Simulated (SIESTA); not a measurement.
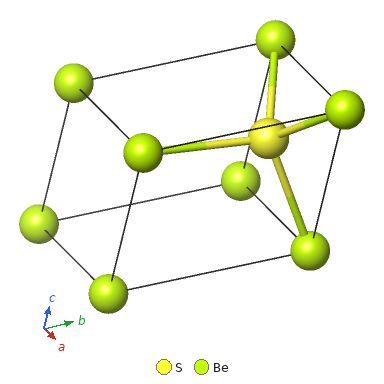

System: BeS, space group F-43m (No. 216). The picture shows the cell.

The given structure:
```xyz
2
Lattice="0.0001 2.4171 2.4171 2.4171 0.0001 2.4171 2.4171 2.4171 0.0001" Properties=species:S:1:pos:R:3 pbc="T T T"
S     3.6257    3.6257    3.6257
Be    0.0000    0.0000    0.0000
```

How it was computed, with SIESTA 5.4.2: DFT in numerical atomic orbitals with pseudopotentials, no spin polarisation; elastic constants in Voigt order on the axes of the given cell. Level: PBEsol.

k mesh 7×7×7; occupations Fermi–Dirac; smearing width 0.05 eV; potentials PseudoDojo 0.4 standard, converted to PSML, two zetas on semicore shells; program settings basis DZP, mesh cutoff 800 Ry.

Describe the result: the sound velocities against the direction of travel in the xy and xz planes, from the elastic constants and the density.

Along x the longitudinal wave runs at 8.19 km/s and the transverse ones at 5.89 and 5.89 km/s, the same along y and z; along x + y they run at 9.06, 5.89 and 4.44 km/s (density 2.42 g/cm³). Over all directions E runs from 123 to 196 GPa, a ratio of 1.60. E is 123 GPa along x, y and z alike, and 196 GPa along the body diagonal x + y + z. The Hill averages are K = 99 GPa and G = 67 GPa; K/G = 1.48.

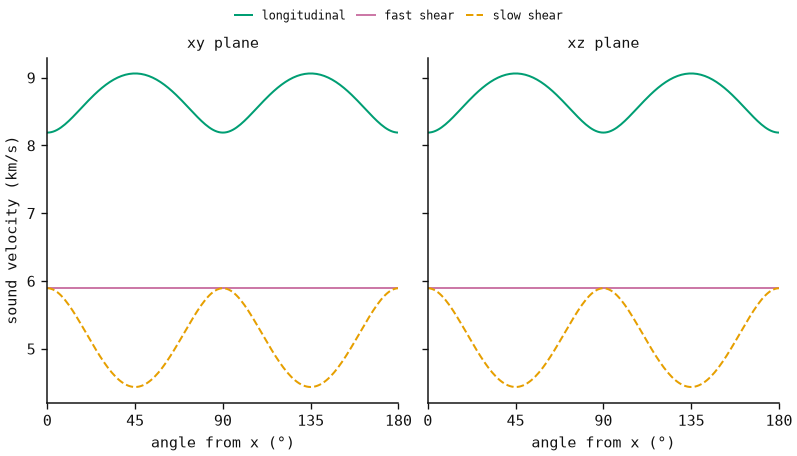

Note: mulliken charges of long orbitals; short basis over semicore shells.

Run time: the PBEsol elastic-constant run behind this (2 atoms in its input) took 4.6 min of wall time on one thread of AMD EPYC 9R45 (Zen 5). The host was shared with other jobs, which can slow a run.
